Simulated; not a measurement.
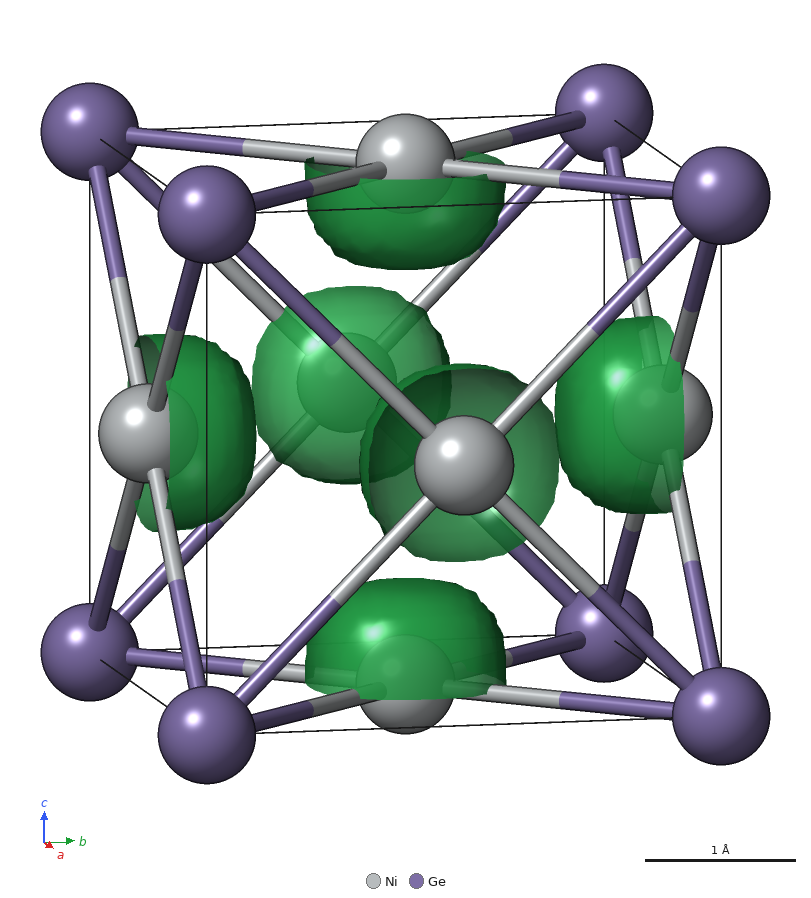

*Ni3Ge. Density of the Kohn–Sham states from −5.2 to −2.6 eV about the Fermi level (the middle third of the occupied valence band), scaled to one electron a cell: green surface at 0.03 1/Å³, in the conventional cell seen slightly off an axis.*

Space group Pm-3m; the calculation finds a residual pressure of about 8 GPa at this fixed cell; computed without spin polarisation. The cell comes from a database of computed structures, not from a measurement.

Computed with DFT PBE, scalar-relativistic, plane waves, PAW.

Core electrons are frozen (PAW), so the fields are smoothed inside the atomic spheres.

Input

```
crystal:
  lattice:
    - [3.5303341067, 0.0, 0.0]
    - [0.0, 3.5303341067, 0.0]
    - [0.0, 0.0, 3.5303341067]
  atoms:
    - { symbol: Ni, position: [0.5, 0.0, 0.5] }
    - { symbol: Ni, position: [0.0, 0.5, 0.5] }
    - { symbol: Ni, position: [0.5, 0.5, 0.0] }
    - { symbol: Ge, position: [0.0, 0.0, 0.0] }
basis:
  ecutwfc: 500
  fft_grid_basis: typed
kpoints:
  mp_grid: { grid: [10, 10, 10] }
hamiltonian:
  xc: pbe
  pseudopotentials: { kind: paw }
scf:
  occupations: { method: gaussian, width: 0.05 }
  n_extra_bands: 6
output:
  forces: true
  stress: false
  eigenvalues: true
  bader: false
  write_density: false
  volumetric_format: npy
  band_densities:
    - { e_range: [-0.25, 0.25] }
    - { e_range: [-1.2, 0.0] }
    - { e_range: [0.0, 1.2] }
    - { e_range: [-7.85, -5.22] }
    - { e_range: [-5.22, -2.61] }
    - { e_range: [-12.6, -8.98] }
    - { e_range: [-24.71, -24.61] }
  dos:
    e_range: [-30, 8]
    de: 0.02
    method: { smearing: { sigma: 0.03, scheme: gaussian } }
    projected: { site_lists: { Ge: [Ge], Ni: [Ni] } }
checkpoint:
  read: start.run
  write: ck
  compress: false
  write_wavefunctions: false
  write_every: 100000
```

Command:

```sh
dft run input.yaml --threads 2 --pin off --max-ram 4096MiB --backend cpu --events-out ev --progress --plain --runs-dir out
```

The picture shows the conventional cell (a = 3.53 Å, b = 3.53 Å, c = 3.53 Å, α = 90.00°, β = 90.00°, γ = 90.00°).

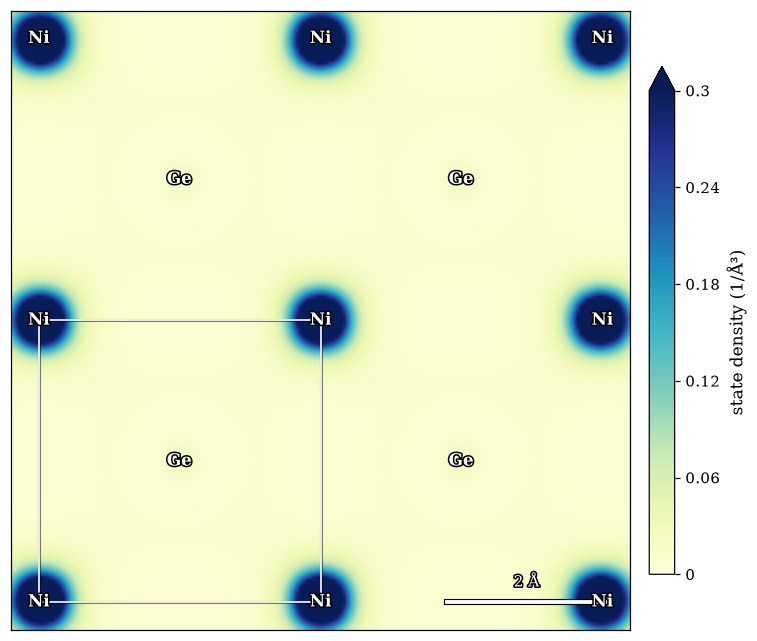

Second picture: a map on the (100) plane of the conventional cell.

Describe these states.

Löwdin projections on the PAW files' atomic orbitals give Ni 3d (80 %) and Ge 4p (15 %).
In space (atomic cells sized by Bader volumes) the density divides as Ni about 90 % and Ge about 10 %.

Cost: of two timed runs behind this (inputs of 4 atoms), the shorter took 8.6 s of wall time and the longer 28 s, on 2 threads of Arm Neoverse N1. The hosts were shared, so the times are rough. The program was a development build.
